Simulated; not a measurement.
System: TaN, space group P-6m2 (No. 187).

Starting cell:
```yaml
crystal:
  lattice:
    - [2.93800, 0.00000, 0.00000]
    - [-1.46900, 2.54438, 0.00000]
    - [0.00000, 0.00000, 2.88300]
  atoms:
    - { symbol: Ta, position: [0.33333, 0.66667, 0.50000] }
    - { symbol: N, position: [0.00000, 0.00000, 0.00000] }
```

Computed with an electronic-structure code: periodic Kohn-Sham DFT of a crystal at fixed atoms, scaled to the stated factor times the given cell; pressure positive in compression, energy less spherical unpolarised free atoms. Level: PBE.

- method: all-electron LAPW
- relativity: scalar
- k mesh: 12×12×10
- occupations: Fermi–Dirac
- smearing width: 0.02 eV
- basis error target: 0.25 (meV/atom)
- nucleus: Gaussian

V(given) is 10.78 Å³/atom.

Describe the result: the energy less free atoms and pressure against V/V(given). The V/V(given) takes the values 0.96, 0.98, 1.00, 1.02, 1.04.

A third-order Birch–Murnaghan fit gives V0 = 10.93 Å³/atom, B0 = 335 GPa and B′ = 4.3. The energy less free atoms is −10.1595 eV/atom at V/V(given) 0.96 and −10.1883 eV/atom at 1.04; the lowest computed point is at V/V(given) 1.02 (−10.1950 eV/atom), and no other minimum shows among the points. The pressure falls from 20.7 GPa at V/V(given) 0.96 to −8.0 GPa at 1.04, and changes sign near 1.01.

| V/V(given) | energy less free atoms (eV/atom) | pressure (GPa) |
| --- | --- | --- |
| 0.96 | −10.1595 | 20.7 |
| 0.98 | −10.1816 | 12.3 |
| 1.00 | −10.1931 | 4.8 |
| 1.02 | −10.1950 | −1.9 |
| 1.04 | −10.1883 | −8.0 |

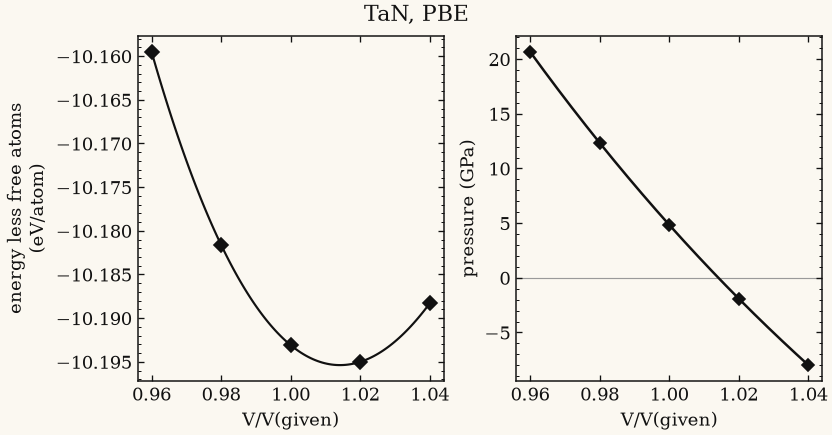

Limits of the calculation: no spin-orbit coupling on heavy atoms; the atomic fractions, and in a volume scan the shape, are frozen while scaling, which makes layered, chain and framework solids too stiff.

Timing: 5 timed runs behind this (inputs of 2 atoms) took 27 to 33 s of wall time each (median 28 s), on one thread (processor not recorded). The program was a development build.
